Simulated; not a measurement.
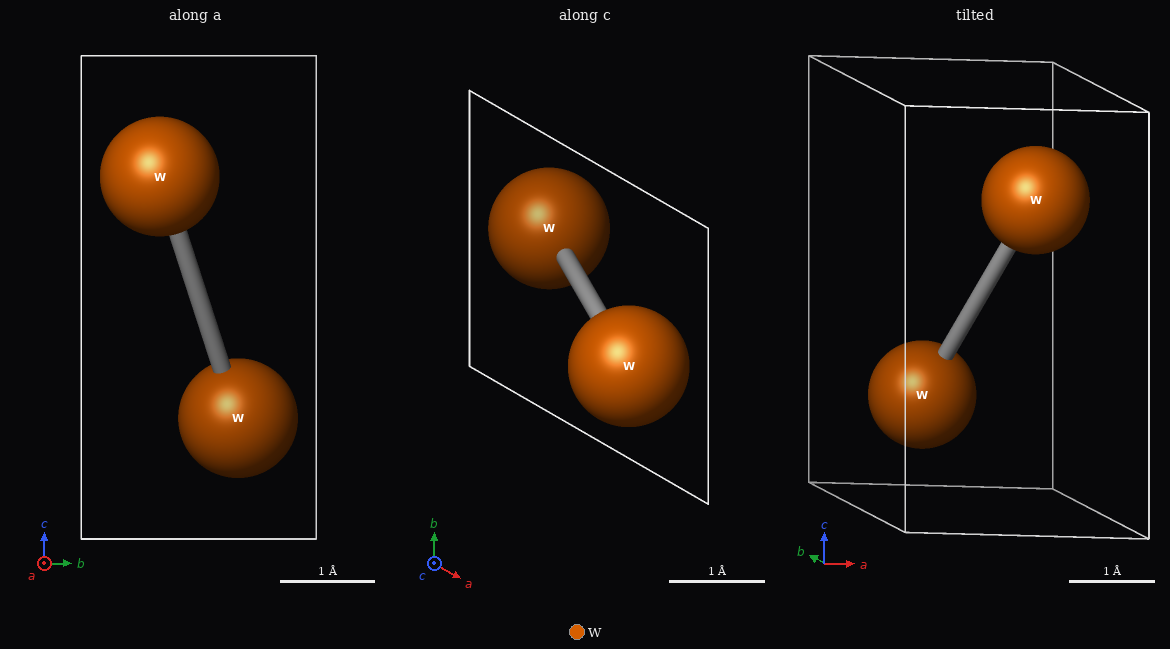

A ball-and-stick rendering, viewed along the a axis, along the c axis and slightly off an axis. Thin lines show the conventional unit cell, with boundary atoms drawn in all their periodic places.

Cell: a = 2.903 Å, b = 2.903 Å, c = 5.172 Å, α = 90.00°, β = 90.00°, γ = 120.00°.

### Count the atoms in the cell.

2 (tungsten), counting shared atoms by their share.

### Space group?

P6_3/mmc (No. 194), with W on 2c.

### To which structure type does it belong?

Hexagonal close-packed (Mg type).

### What extended units do the bonds make?

The bonds build a three-dimensional framework.

The structure was taken from a structure listed in the Materials Project, with elements exchanged, so it need not be a known form of the compound. The cell was then strained or its atoms displaced on purpose. It was run through an electronic-structure code as a DFT input.

At this level of theory the cell isn't at rest (stretched, at -28 GPa), so its distances can differ from those at equilibrium, the more so the softer the solid.

Cost: the PBE single point behind this (2 atoms in its input) took 2.6 s of wall time on one thread (processor not recorded). The program was a development build.
